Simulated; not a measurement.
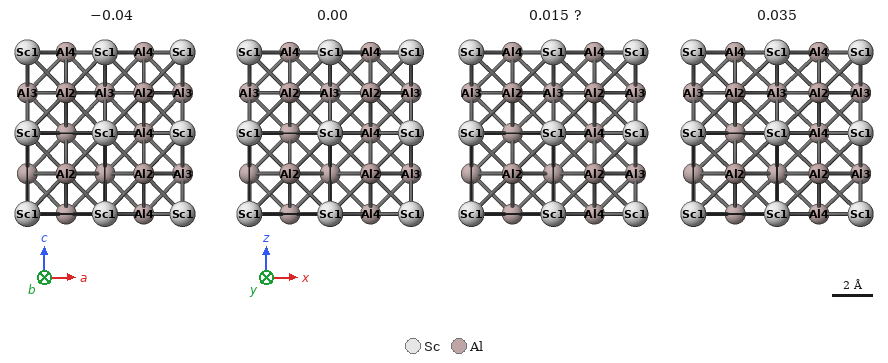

Crystalline ScAl3 (Pm-3m): the cell is strained along x and oppositely along y, with the atoms kept at their fractional coordinates. x, y and z are the Cartesian axes of the input. The picture is a ball-and-stick view of the cell of the calculation, repeated 2 × 1 × 2 with one cell outlined, seen along the b axis.

Method: DFT PBE, scalar-relativistic, plane waves, PAW. (plane-wave cutoff 420 eV; k-point mesh 12 × 12 × 12; occupations gaussian; smearing width 0.15 eV; no spin polarisation). Energies (free energies at the smearing named) are counted from the relaxed crystal.

| strain | E − E(ref) (meV/atom) |
| --- | --- |
| −0.040 | 24.0 |
| −0.020 | 6.1 |
| 0.000 | 0.0 |
| 0.005 | 0.4 |
| 0.010 | 1.5 |
| 0.015 | ? |
| 0.025 | 9.4 |
| 0.030 | 13.6 |
| 0.035 | 18.4 |

Question: One row is withheld. What is its energy?

Answer: A straight line between the two neighbours gives 4.1 meV/atom. A cubic through the four nearest rows (0.005, 0.010, 0.025, 0.030) gives, with Lagrange weights, (−0.3000)(0.4) + (1.0000)(1.5) + (0.5000)(9.4) + (−0.2000)(13.6) = 3.4 meV/atom. The calculation gives 3.4 meV/atom, so the cubic is right to the digits shown and the straight line 0.7 meV/atom too high, as the curve bends upwards here.

The whole profile:

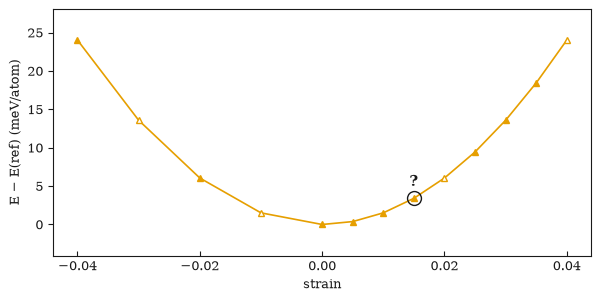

Timing: 9 of the runs behind this (PBE single point; inputs of 4 atoms) needed 4.2 to 21 s of wall time each (median 15 s), on one thread of Arm Neoverse V2. Launch command: `dft run input.yaml --threads 1 --pin off --max-ram 2560MiB --backend cpu --events-out ev --progress --plain --runs-dir out`. The hosts were shared, so the times are rough. The program was a development build.
